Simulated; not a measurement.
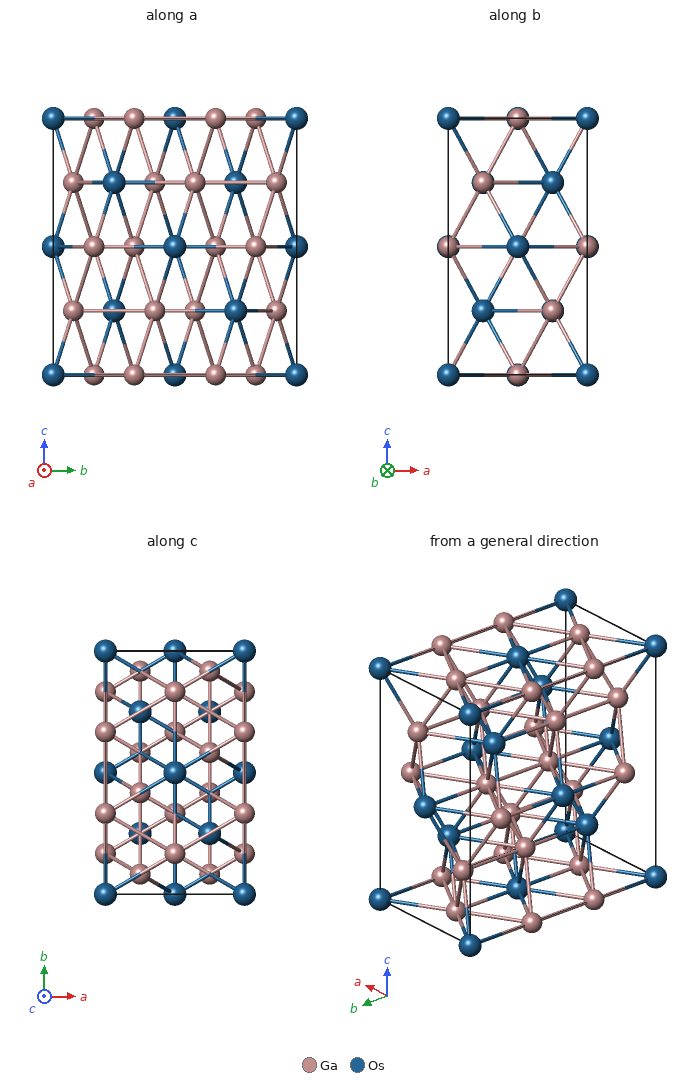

We look at a ball-and-stick model of the crystal along the a axis, along the b axis, along the c axis and from a general direction. One conventional unit cell is framed, with atoms on its boundary repeated.

Cell: a = 4.718 Å, b = 8.256 Å, c = 8.706 Å, α = 90.00°, β = 90.00°, γ = 90.00°.

Bonding distances used: Ga–Ga up to 2.88 Å, Ga–Os up to 2.88 Å (cut-off distances).

**Find the formula by counting the atoms in the cell.**

Ga2Os. The cell holds 16 Ga, 8 Os, counting shared atoms by their share.

**Which of the Bravais lattices applies?**

Face-centred orthorhombic.

**What is Ga bonded to?**

Five Ga and five Os (about 2.6 to 2.8 Å to Ga, 2.6 to 2.7 Å to Os).

**How do the bonded atoms link up through the crystal?**

The bonds build a three-dimensional framework.

The cell started as a structure listed in the Materials Project, with elements exchanged, so it need not be a known form of the compound. Earlier steps of the study, as a rule a relaxation of our own, may have changed the cell and positions, so they can lie some per cent off the listed ones. It went into a calculation with the program.

Run time: the run behind this (6 atoms in its input, 2 SCF iterations) took 87 s (wall time) on one thread of virtual AMD Turin (Zen 5), with a peak memory of 0.91 GiB. Launch command: `dft run input.yaml --threads 1 --pin off --max-ram 2560MiB --backend cpu --events-out ev --progress --plain --runs-dir out`. The host was shared with other jobs. The program was a development build.
